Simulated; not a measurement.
Geometry relaxation of C (part 1 of 3)

- system: C (slab, 24 atoms in the cell)
- method: DFT PBE+D3(BJ), scalar-relativistic, plane waves, PAW, no spin polarisation

The structure derives from an entry of the Crystallography Open Database. It belongs to a series of runs on one base structure; here: (1 0 0) slab, atoms relaxed.

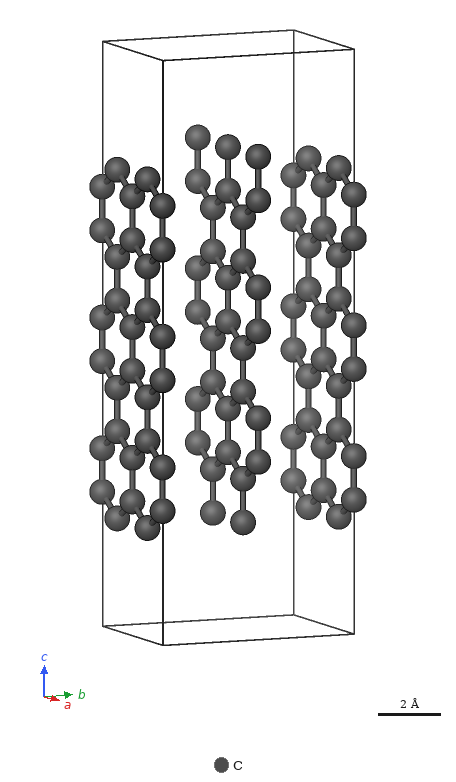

Fig. 1: The input geometry (ball-and-stick view of the 2 × 1 repeat of the cell, with the vacuum cut short, seen slightly off an axis). An atom can appear more than once, as a periodic image. Near neighbours in the periodic cell (some may lie outside the picture): C has 2 C at 1.42 Å; C has 1 C at 1.42 Å; C has 3 C at 1.42 Å.

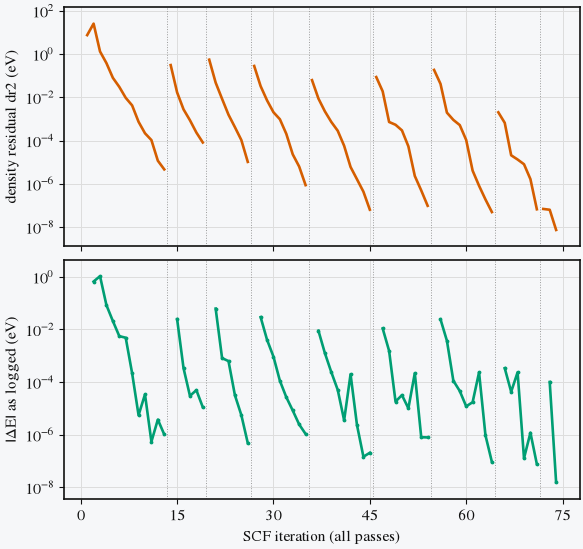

Fig. 2: Convergence of the self-consistent field: density residual dr2 and size of the energy change against the SCF iteration. The dotted lines part the SCF passes of the relaxation: geometry steps, rejected trials and re-solves on a re-selected basis. The 9 passes take 3 to 13 iterations each, 74 in all.

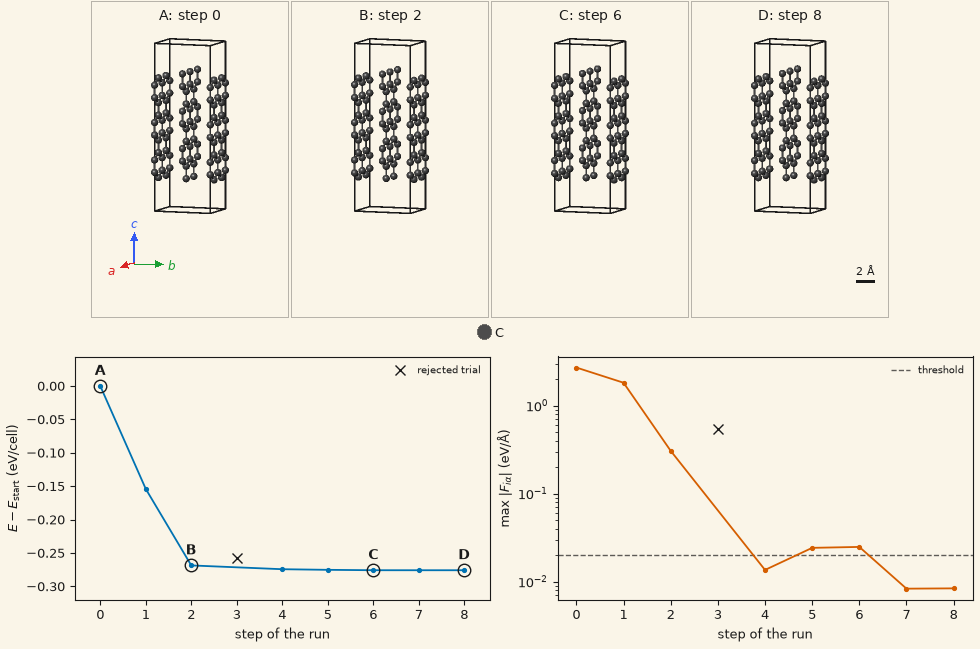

Fig. 3: Frames of the relaxation (ball-and-stick view of the 2 × 1 repeat of the cell, with the vacuum cut short, seen slightly off an axis) above the curves, on which the letters mark them (the first geometry is step 0 here and step 1 in the log).

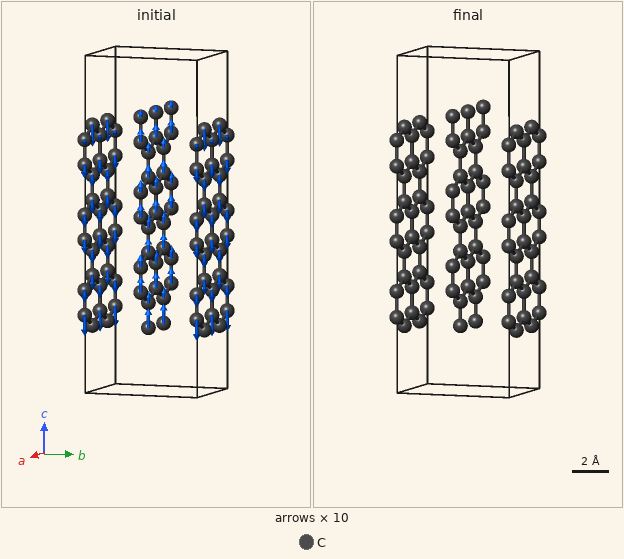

Fig. 4: Before (left) and after (right) the relaxation, at one scale (ball-and-stick view of the 2 × 1 repeat of the cell, with the vacuum cut short, seen slightly off an axis). The blue arrows give the displacements, magnified 10 times. The largest moves, 0.12 Å, are those of C3 and C23. The lattice vectors keep their values. Among the contacts that change: C1–C3 1.423 → 1.375 Å, C19–C21 1.423 → 1.471 Å, C10–C12 1.423 → 1.414 Å, C11–C13 1.423 → 1.430 Å. Among the angles that change: C3–C1–C3 120.0° → 127.3°, C1–C3–C5 120.0° → 116.3°, C19–C21–C23 120.0° → 116.7°. Over 8 geometry steps the energy falls by 0.276 eV per cell of the calculation. The largest force component goes from 2.7 to 0.0084 eV/Å. The line search rejected the trial step at point 3 (counted from 0) and went back. (Atoms are counted from 1 in the order of the input.)

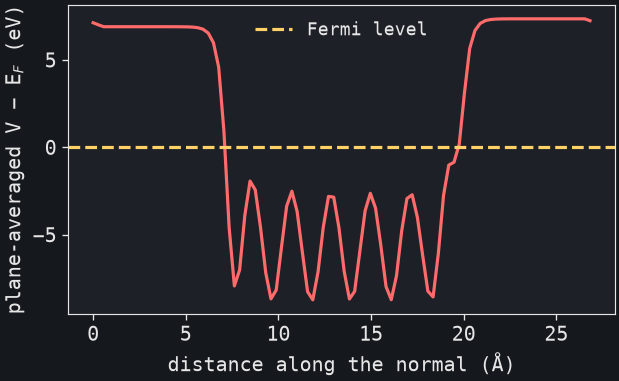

Fig. 5: Plane average of the electrostatic potential energy of an electron across the cell, from the Fermi level. The vacuum level lies 7.35 eV above the Fermi level on the upper side and 6.90 eV on the lower.

The input that produced these results follows, with the program's output.

Input file:
```yaml
crystal:
  lattice:
    - [2.4649796655, 0.0, 0.0]
    - [0.0, 6.7384326307, 0.0]
    - [0.0, 0.0, 27.096831724]
  atoms:
    - { symbol: C, position: [0.5, 0.9974999826, 0.2767851266] }
    - { symbol: C, position: [0.5, 0.4974999826, 0.2767851266] }
    - { symbol: C, position: [0.0, 0.9975000174, 0.3030457] }
    - { symbol: C, position: [0.5, 0.4975000174, 0.3293062733] }
    - { symbol: C, position: [0.0, 0.9974999826, 0.3555668466] }
    - { symbol: C, position: [0.0, 0.4974999826, 0.3555668466] }
    - { symbol: C, position: [0.5, 0.9975000174, 0.38182742] }
    - { symbol: C, position: [0.0, 0.4975000174, 0.4080879933] }
    - { symbol: C, position: [0.5, 0.9974999826, 0.4343485667] }
    - { symbol: C, position: [0.5, 0.4974999826, 0.4343485667] }
    - { symbol: C, position: [0.0, 0.9975000174, 0.46060914] }
    - { symbol: C, position: [0.5, 0.4975000174, 0.4868697133] }
    - { symbol: C, position: [0.0, 0.9974999826, 0.5131302867] }
    - { symbol: C, position: [0.0, 0.4974999826, 0.5131302867] }
    - { symbol: C, position: [0.5, 0.9975000174, 0.53939086] }
    - { symbol: C, position: [0.0, 0.4975000174, 0.5656514333] }
    - { symbol: C, position: [0.5, 0.9974999826, 0.5919120067] }
    - { symbol: C, position: [0.5, 0.4974999826, 0.5919120067] }
    - { symbol: C, position: [0.0, 0.9975000174, 0.61817258] }
    - { symbol: C, position: [0.5, 0.4975000174, 0.6444331534] }
    - { symbol: C, position: [0.0, 0.9974999826, 0.6706937267] }
    - { symbol: C, position: [0.0, 0.4974999826, 0.6706937267] }
    - { symbol: C, position: [0.5, 0.9975000174, 0.6969543] }
    - { symbol: C, position: [0.0, 0.4975000174, 0.7232148734] }
basis:
  ecutwfc: 420
kpoints:
  mp_grid: { grid: [14, 5, 1] }
hamiltonian:
  xc: pbe
  dispersion: d3bj
scf:
  occupations: { method: gaussian, width: 0.1 }
output:
  forces: true
  eigenvalues: true
relax:
  adjacent_minimum: "off"
  f_tol: 0.02
  max_steps: 60
efield:
  axis: 3
  dipole_correction: true
  ramp_width: 0.04
```

Launch command:
```bash
dft run input.yaml --threads 2 --pin off --max-ram 5120MiB --backend cpu --events-out ev --progress --plain --runs-dir out
```

Log:
```
Engine: dft, x86_64-unknown-linux-gnu
Pseudopotentials: kind: paw
Pseudopotential: C, paw, valence charge 4, recommended cutoff 420 eV (normal), C.paw
Functional definition: PBE
  parameter kappa = 0.804
  parameter beta = 0.06672455060314922
  exchange = pbe_x(kappa = kappa, mu = beta*pi^2/3)
  correlation = pbe_c(beta = beta)
Crystal: 24 atoms, lattice volume = 450.081 Å³
Basis set: ecut = 420 eV, 8717 PW (Γ), exchange–correlation on 36×96×384 points (8 copies of the dense FFT grid, shifted against one another)
Bands: 72, of which v1, the nominal top of the filled ones, is band 48 counted from 1 (47 counted from 0)
Symmetry: 4 space group operations
Space group: Pmm2 (ITA 25), of the structure as read, at distance tolerance 7.7e-5 Å
k-points: 24 of 70
Non-local potential: C, projectors of the file, l = 0: 2, l = 1: 2, l = 2: 1
PAW form: soft (Blöchl's): semilocal exchange-correlation on the pseudo side does not see the compensation charge
PAW one-centre angular grid: C, 110 points (default); XC on 64 Gauss nodes
Initial density: superposition of atomic densities (neutral atoms: chi_scale 0, normalization atom), corrected by the library's trained network
Initial wavefunctions: pseudopotential atomic-orbital guess
Functional: x = pbe(κ = 0.804, μ = 0.2195149727645171), c = pbe(β = 0.06672455060314922)
SCF iter   1: F=—  HF=-6010.181175 eV  |F-HF|=—  |Δ(HF+E_count)|=         —  Δρ=2.73e-2  dr2=7.47e0  ethr=1.77e-3  p=-0.019 e·Å  D=-7.69e-3 V/Å  ΔV_dip=0.21 eV  dr2_dipole=2.80e-1  V_vac-E_F(+/−)=8.10/7.89 eV  ⟨swp⟩=11.6  Hψ=11041  notcnv=0  defer=231
efield: sawtooth ramp at fractional position 0.9800 (placed from the atoms, in the widest stretch of the axis that holds none; the zero of the levels goes with the place), width 0.0400; the density the first Hamiltonian is built on has a dipole p = -0.019 e·Å; the dipole correction subtracts the counter field D = -7.69e-3 V/Å, which shifts the + side's vacuum level by +0.21 eV against the − side's; the planar-averaged density in the ramp window peaks in size at 1.1e-4 e/Å³
preconditioner: auto → LDOS  [metal: Δε(μ)=0.036 eV  Ē_g=14.124 eV  σ=0.100 eV  W_gap=0.20  n_scr=70 (ndim 8)  ℏωp=17.1 eV  f_vac=0.461  D(μ)=5.16/eV (n_scr^D=30)  β→1.0]
SCF iter   2: F=—  HF=-6010.844549 eV  |F-HF|=—  |Δ(HF+E_count)|=   6.63e-1  Δρ=3.49e-2  dr2=2.54e1  ethr=1.77e-3  p=0.034 e·Å  D=1.37e-2 V/Å  ΔV_dip=-0.37 eV  dr2_dipole=9.80e0  V_vac-E_F(+/−)=7.25/7.62 eV  ⟨swp⟩=2.5  Hψ=2954  notcnv=0  defer=417  recentre
SCF iter   3: F=—  HF=-6009.787664 eV  |F-HF|=—  |Δ(HF+E_count)|=    1.06e0  Δρ=1.22e-2  dr2=1.31e0  ethr=1.77e-3  p=-0.005 e·Å  D=-2.21e-3 V/Å  ΔV_dip=0.06 eV  dr2_dipole=1.10e-1  V_vac-E_F(+/−)=7.71/7.66 eV  ⟨swp⟩=2.3  Hψ=2722  notcnv=0  defer=258
SCF iter   4: F=—  HF=-6009.703987 eV  |F-HF|=—  |Δ(HF+E_count)|=   8.37e-2  Δρ=6.98e-3  dr2=3.79e-1  ethr=1.36e-3  p=-0.017 e·Å  D=-6.65e-3 V/Å  ΔV_dip=0.18 eV  dr2_dipole=8.49e-3  V_vac-E_F(+/−)=7.63/7.45 eV  ⟨swp⟩=2.0  Hψ=2000  notcnv=0  defer=310
SCF iter   5: F=—  HF=-6009.683063 eV  |F-HF|=—  |Δ(HF+E_count)|=   2.09e-2  Δρ=3.67e-3  dr2=7.93e-2  ethr=3.95e-4  p=-0.018 e·Å  D=-7.32e-3 V/Å  ΔV_dip=0.20 eV  dr2_dipole=3.65e-3  V_vac-E_F(+/−)=7.52/7.32 eV  ⟨swp⟩=1.3  Hψ=1408  notcnv=0  defer=368
SCF iter   6: F=—  HF=-6009.677491 eV  |F-HF|=—  |Δ(HF+E_count)|=   5.57e-3  Δρ=2.48e-3  dr2=3.02e-2  ethr=8.26e-5  p=-0.021 e·Å  D=-8.45e-3 V/Å  ΔV_dip=0.23 eV  dr2_dipole=3.54e-5  V_vac-E_F(+/−)=7.49/7.26 eV  ⟨swp⟩=2.0  Hψ=2150  notcnv=0  defer=368
SCF iter   7: F=—  HF=-6009.672643 eV  |F-HF|=—  |Δ(HF+E_count)|=   4.85e-3  Δρ=7.90e-4  dr2=9.45e-3  ethr=3.14e-5  p=-0.024 e·Å  D=-9.59e-3 V/Å  ΔV_dip=0.26 eV  dr2_dipole=4.86e-3  V_vac-E_F(+/−)=7.48/7.22 eV  ⟨swp⟩=2.1  Hψ=2423  notcnv=0  defer=363
SCF iter   8: F=—  HF=-6009.672858 eV  |F-HF|=—  |Δ(HF+E_count)|=   2.15e-4  Δρ=4.99e-4  dr2=4.20e-3  ethr=9.84e-6  p=-0.023 e·Å  D=-9.40e-3 V/Å  ΔV_dip=0.25 eV  dr2_dipole=1.27e-3  V_vac-E_F(+/−)=7.49/7.23 eV  ⟨swp⟩=1.2  Hψ=1791  notcnv=0  defer=362
SCF iter   9: F=—  HF=-6009.672853 eV  |F-HF|=—  |Δ(HF+E_count)|=   5.53e-6  Δρ=2.60e-4  dr2=7.35e-4  ethr=4.37e-6  p=-0.023 e·Å  D=-9.29e-3 V/Å  ΔV_dip=0.25 eV  dr2_dipole=1.32e-4  V_vac-E_F(+/−)=7.49/7.24 eV  ⟨swp⟩=2.0  Hψ=1646  notcnv=0  defer=362
SCF iter  10: F=—  HF=-6009.672819 eV  |F-HF|=—  |Δ(HF+E_count)|=   3.41e-5  Δρ=1.45e-4  dr2=2.17e-4  ethr=7.66e-7  p=-0.023 e·Å  D=-9.27e-3 V/Å  ΔV_dip=0.25 eV  dr2_dipole=2.63e-7  V_vac-E_F(+/−)=7.49/7.24 eV  ⟨swp⟩=2.0  Hψ=2116  notcnv=0  defer=362
SCF iter  11: F=—  HF=-6009.672819 eV  |F-HF|=—  |Δ(HF+E_count)|=   5.44e-7  Δρ=9.62e-5  dr2=1.05e-4  ethr=2.26e-7  p=-0.023 e·Å  D=-9.15e-3 V/Å  ΔV_dip=0.25 eV  dr2_dipole=4.20e-6  V_vac-E_F(+/−)=7.50/7.25 eV  ⟨swp⟩=2.4  Hψ=2027  notcnv=0  defer=362
SCF iter  12: F=—  HF=-6009.672815 eV  |F-HF|=—  |Δ(HF+E_count)|=   3.76e-6  Δρ=3.72e-5  dr2=1.17e-5  ethr=1.09e-7  p=-0.023 e·Å  D=-9.14e-3 V/Å  ΔV_dip=0.25 eV  dr2_dipole=1.76e-6  V_vac-E_F(+/−)=7.50/7.25 eV  ⟨swp⟩=2.0  Hψ=1509  notcnv=0  defer=362
SCF iter  13: F=-6009.672812 eV  HF=-6009.672816 eV  |F-HF|=4.20e-6  |Δ(HF+E_count)|=   1.02e-6  Δρ=2.07e-5  dr2=4.63e-6  ethr=1.04e-8  p=-0.023 e·Å  D=-9.11e-3 V/Å  ΔV_dip=0.25 eV  dr2_dipole=2.25e-6  V_vac-E_F(+/−)=7.50/7.26 eV  ⟨swp⟩=25.9  Hψ=12932  notcnv=0
SCF 1 converged in 13 iterations: F = -6009.672812 eV  dr2 = 4.63e-6
  greatest PAW one-centre occupation: 0.719 electrons in one spin orbital (limit 2), on the C atom at site 23 (counted from 0), in its partial waves of l = 0
relax step   1: F+E_penalty+E_count = -6009.67281224 eV  Δ(F+E_penalty+E_count) = +0.000e0 eV  max|allowed force component| = 2.703e0 eV/Å  Δτ_max = 0.0000 Å  (13 SCF iters, dr2 threshold 1.00e-5 eV, accepted)
Initial density: handed on by an earlier stage of this run
Initial wavefunctions: those handed on with the density
iter 1 solved again at ethr=3.28e-4 eV; its pass at ethr=3.10e-3 eV (dr2=3.15e-1 eV) is discarded
SCF iter   1: F=—  HF=-6009.851390 eV  |F-HF|=—  |Δ(HF+E_count)|=         —  Δρ=5.86e-3  dr2=3.08e-1  ethr=3.28e-4  p=-0.023 e·Å  D=-9.11e-3 V/Å  ΔV_dip=0.25 eV  dr2_dipole=6.46e-2  V_vac-E_F(+/−)=7.47/7.22 eV  ⟨swp⟩=1.4  Hψ=4361  notcnv=0  defer=388
efield: sawtooth ramp at fractional position 0.9800 (handed on by an earlier solve), width 0.0400; the density the first Hamiltonian is built on has a dipole p = -0.023 e·Å; the dipole correction subtracts the counter field D = -9.11e-3 V/Å, which shifts the + side's vacuum level by +0.25 eV against the − side's; the planar-averaged density in the ramp window peaks in size at 2.4e-7 e/Å³
preconditioner: auto → LDOS  [metal: Δε(μ)=0.028 eV  Ē_g=14.048 eV  σ=0.100 eV  W_gap=0.15  n_scr=70 (ndim 8)  ℏωp=17.1 eV  f_vac=0.463  D(μ)=8.63/eV (n_scr^D=42)  β→1.0]
SCF iter   2: F=—  HF=-6009.826589 eV  |F-HF|=—  |Δ(HF+E_count)|=   2.48e-2  Δρ=1.73e-3  dr2=1.68e-2  ethr=3.21e-4  p=-0.025 e·Å  D=-1.02e-2 V/Å  ΔV_dip=0.28 eV  dr2_dipole=1.61e-3  V_vac-E_F(+/−)=7.43/7.16 eV  ⟨swp⟩=1.4  Hψ=1454  notcnv=0  defer=388
SCF iter   3: F=—  HF=-6009.826926 eV  |F-HF|=—  |Δ(HF+E_count)|=   3.38e-4  Δρ=7.14e-4  dr2=2.76e-3  ethr=1.75e-5  p=-0.024 e·Å  D=-9.68e-3 V/Å  ΔV_dip=0.26 eV  dr2_dipole=5.05e-6  V_vac-E_F(+/−)=7.44/7.18 eV  ⟨swp⟩=2.0  Hψ=2408  notcnv=0  defer=388
SCF iter   4: F=—  HF=-6009.826896 eV  |F-HF|=—  |Δ(HF+E_count)|=   3.00e-5  Δρ=2.96e-4  dr2=8.66e-4  ethr=2.88e-6  p=-0.024 e·Å  D=-9.82e-3 V/Å  ΔV_dip=0.27 eV  dr2_dipole=1.73e-4  V_vac-E_F(+/−)=7.44/7.17 eV  ⟨swp⟩=2.0  Hψ=2361  notcnv=0  defer=388
SCF iter   5: F=—  HF=-6009.826946 eV  |F-HF|=—  |Δ(HF+E_count)|=   4.94e-5  Δρ=1.48e-4  dr2=2.34e-4  ethr=9.03e-7  p=-0.025 e·Å  D=-9.85e-3 V/Å  ΔV_dip=0.27 eV  dr2_dipole=8.06e-5  V_vac-E_F(+/−)=7.44/7.17 eV  ⟨swp⟩=2.3  Hψ=2060  notcnv=0  defer=388
SCF iter   6: F=-6009.826869 eV  HF=-6009.826957 eV  |F-HF|=8.79e-5  |Δ(HF+E_count)|=   1.11e-5  Δρ=8.33e-5  dr2=8.12e-5  ethr=1.04e-7  p=-0.025 e·Å  D=-9.90e-3 V/Å  ΔV_dip=0.27 eV  dr2_dipole=2.75e-5  V_vac-E_F(+/−)=7.44/7.17 eV  ⟨swp⟩=17.0  Hψ=11501  notcnv=0
SCF 2 converged in 6 iterations: F = -6009.826869 eV  dr2 = 8.12e-5
[... from here on the iterations of each SCF are left out, up to the last one ...]
```

Time and hardware: the PBE+D3(BJ) relaxation behind this (24 atoms in its input) took 8.6 min (wall time) on 2 threads of Intel Xeon Platinum 8259CL (Skylake/Cascade Lake), with a peak memory of 1.2 GiB. The host was shared, and the program was a development build.
